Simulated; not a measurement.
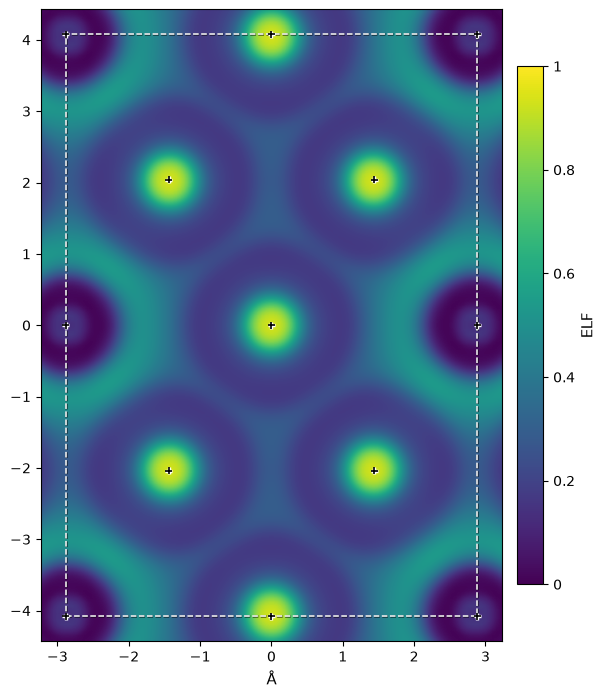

The electron localisation function on a plane through atoms (crosses mark nuclei in the plane).

These are results of DFT PBEsol, scalar-relativistic, plane waves, PAW, not measurements.

Candidates:
A. AlCu3, a = 5.77 Å, b = 5.77 Å, c = 5.77 Å, α = 90.00°, β = 90.00°, γ = 90.00°. Space group Fm-3m; a cell that goes back to a database of computed crystals (as listed there, or changed since), not necessarily the ambient phase; computed without spin polarisation.
B. Al16BP16 (cell charge +1, with a compensating background) (cell with a defect), a = 9.48 Å, b = 9.48 Å, c = 9.48 Å, α = 109.47°, β = 109.47°, γ = 109.47°. 

Which system is this?

Candidate A: AlCu3 on the (101) plane of the conventional cell, which holds Al and Cu. Cu–Cu (2.50 Å): the ELF is about 0.25 at the midpoint; no shared electron pair shows on this line. Al–Cu (2.50 Å): the ELF is about 0.40 at the midpoint.

Wall times: PBEsol cell relaxation (4 atoms), 35 s on one thread of AMD EPYC 7R43 (Zen 3); PBEsol relaxation (33 atoms), 1.9 min on 4 threads of Intel Xeon Platinum 8259CL (Skylake/Cascade Lake). This isn't a like-for-like benchmark. The hosts were shared, so the times are rough. The program was a development build.
